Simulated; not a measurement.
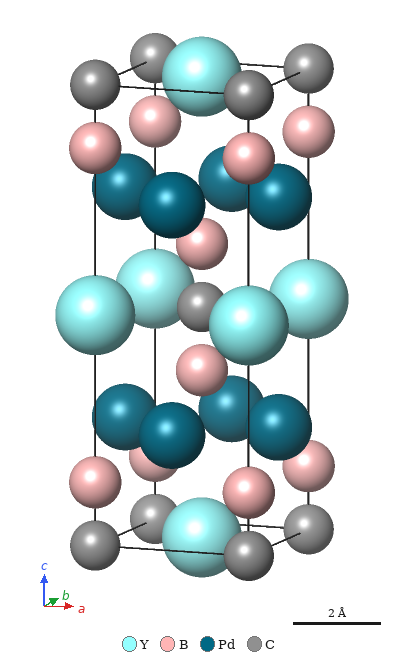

Shown here is a spheres-only view of the crystal, taken slightly off an axis. The wireframe shows the conventional unit cell.

What is the chemical formula?

Answer. YB₂Pd₂C. The cell holds 2 Y, 4 B, 4 Pd, 2 C, counting shared atoms by their share.

To which lattice type does it belong?

Answer. Body-centred tetragonal.

Determine the space group.

Answer. I4/mmm (No. 139), with Y on 2b, B on 4e, Pd on 4d and C on 2a.

Starting structure: a structure listed in the Materials Project. Earlier steps of the study may have refined or changed the cell and positions. It was set up as input for a calculation with the program.

Timing: the PBE single point behind this (6 atoms in its input) lasted 0.03 s of wall time on one thread (processor not recorded). The program was a development build.
